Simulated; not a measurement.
Input

```
crystal:
  lattice:
    - [-1.59121869, 1.59121869, 1.59121869]
    - [1.59121869, -1.59121869, 1.59121869]
    - [1.59121869, 1.59121869, -1.59121869]
  atoms:
    - { symbol: Al, position: [0.0, 0.0, 0.0] }
basis:
  ecutwfc: 420
kpoints:
  mp_grid: { grid: [18, 18, 18] }
hamiltonian:
  xc: pbesol
scf:
  occupations: { method: gaussian, width: 0.1 }
output:
  forces: true
  stress: true
  eigenvalues: true
  write_density: true
  write_potential: true
  elf: true
  volumetric_format: npy
relax:
  adjacent_minimum: "off"
  f_tol: 0.005
  max_steps: 80
  cell: { stress_tol: 0.05 }
```

Command:

```sh
dft run input.yaml --threads 2 --pin off --max-ram 5120MiB --backend cpu --events-out ev --progress --plain --runs-dir out
```

Below, planes, directions and counts refer to the conventional cell (a = 3.21 Å, b = 3.21 Å, c = 3.21 Å, α = 90.00°, β = 90.00°, γ = 90.00°).

The fields are those of the run's last geometry, not of the input's.

Space group Im-3m; a structure from a database of computed crystals, not necessarily the ambient phase; computed without spin polarisation.

Theory: DFT PBEsol, scalar-relativistic, plane waves, PAW.

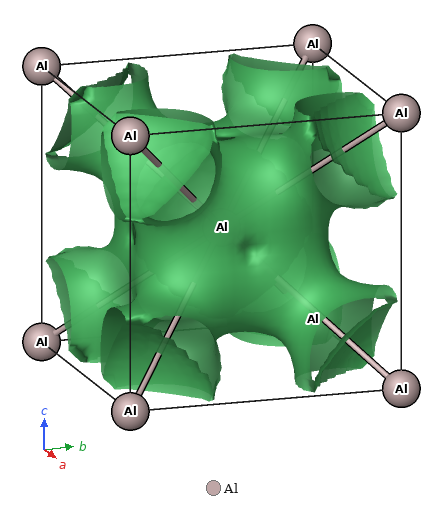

Al. Isosurface of the electron localisation function at 0.55 (green), seen slightly off an axis. Core shells and regions of very low density are left out. Sticks mark near contacts.

Q: What do the ELF domains correspond to?

A: The ELF exceeds this value in one network that runs through the whole crystal, counted in one cell of 2 atoms. Regions shared between cells count once. There are no localised bonds or lone pairs at this value. Profiles from the grid: Al–Al (2.78 Å): the ELF peaks at about 0.65 between the atoms.

Q: Does the calculation make it a metal, or give it a gap?

A: It has no gap at the Fermi level at this level of theory.

Timing: a run of the PBEsol cell relaxation behind this needed 2 s on 2 threads of Arm Neoverse V2. The host was shared, and the program was a development build.
